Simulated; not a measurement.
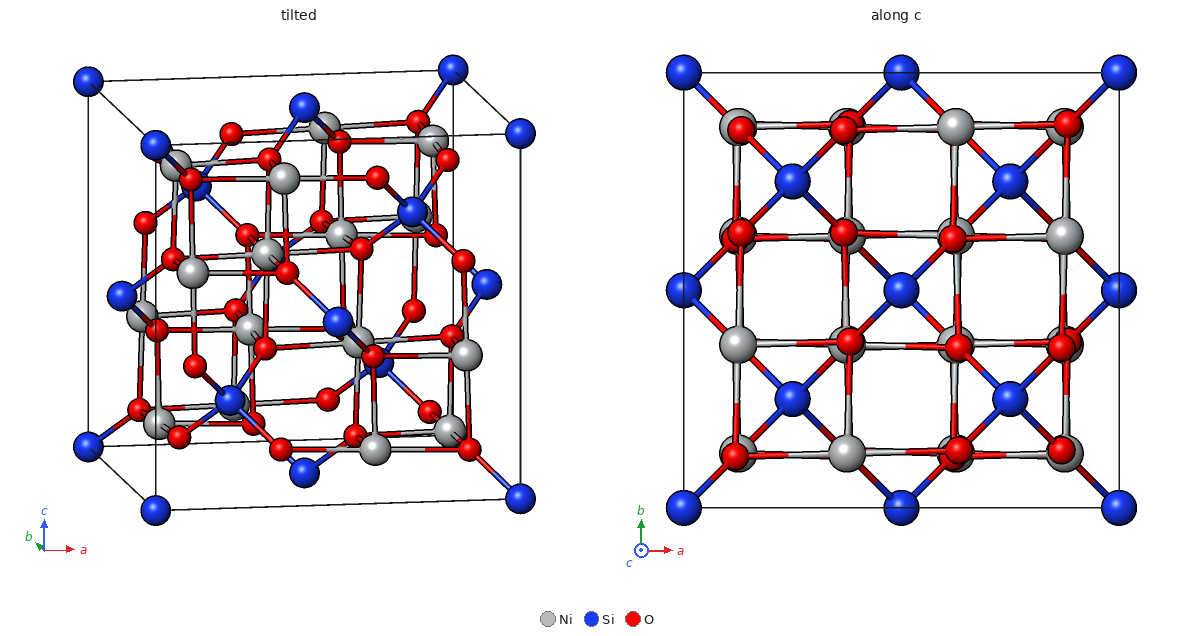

Ball-and-stick representation of a periodic structure, projected slightly off an axis and along the c axis. The edges of the conventional unit cell are marked. Cell: a = 8.11 Å, b = 8.11 Å, c = 8.11 Å, α = 90.00°, β = 90.00°, γ = 90.00°.

Where the cell comes from: a structure as deposited in the Crystallography Open Database, scaled to 101.0 % of the listed volume. No relaxation was applied. A calculation with the program used it as input.

**Describe the crystal.**

The stoichiometry is SiNi₂O₄. Symmetry: Fd-3m (No. 227), face-centred cubic lattice. Type of structure: spinel. The cell has 56 atoms, namely 8 Si, 16 Ni, 32 O. Ni is coordinated by six O in an octahedral arrangement at about 2.1 Å. Each Si atom is coordinated by four O in a tetrahedral arrangement at about 1.7 Å. Around each O lie three Ni and one Si (about 2.1 Å to Ni, 1.7 Å to Si). The bonds build a three-dimensional framework.

The numbers come from an electronic-structure code, DFT, PAW plane waves, PBE, using a 420 eV plane-wave basis, k-points about 0.27 Å⁻¹ apart, Fermi-Dirac smearing of 0.013 eV, collinear spins.

**Which atoms carry magnetic moments in this run, and how do they order?**

The state reached is ferromagnetic. Sizes: Ni 1.6 μB; net moment 8.0 μB in the run's cell of 14 atoms.

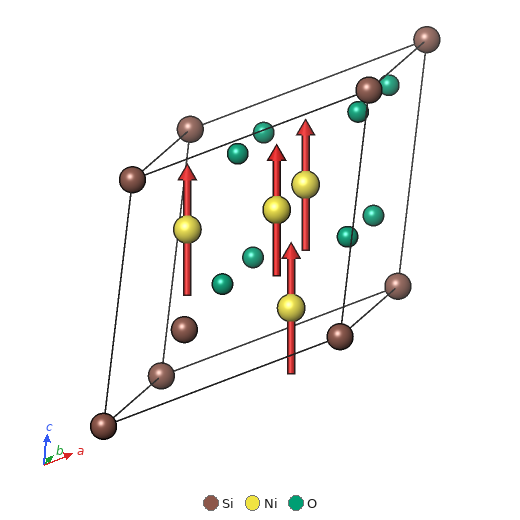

Site moments above 0.25 μB as arrows, small induced ones on non-metal atoms left out (red along the largest or up, blue against, purple across). The run's cell of 14 atoms is drawn, so axes and origin can differ from the first picture.

**Metal or not?**

A semiconductor at this level, with a gap of 1.08 eV on the k-mesh.

**Give the Bader charge of each element.**

Si +3.22 e; Ni +1.21 e; O -1.41 e.

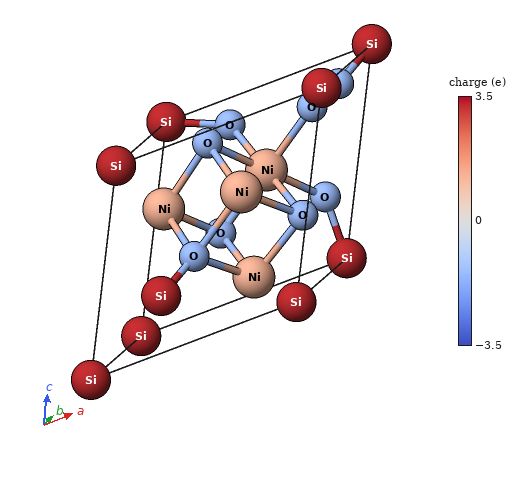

The atoms coloured by those charges. The run's cell of 14 atoms is drawn, so axes and origin can differ from the first picture.

**Can this geometry be taken as optimised?**

No. The largest force is 0.57 eV/Å, on O. The pressure is 1.8 GPa, so the cell would expand.

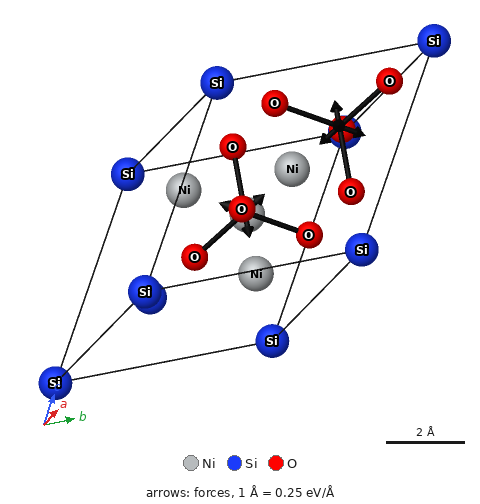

The forces as arrows. The run's cell of 14 atoms is drawn, so axes and origin can differ from the first picture.

Timing: the run behind this (14 atoms in its input) took 6.9 min on 2 threads (processor not recorded). The program was a development build.
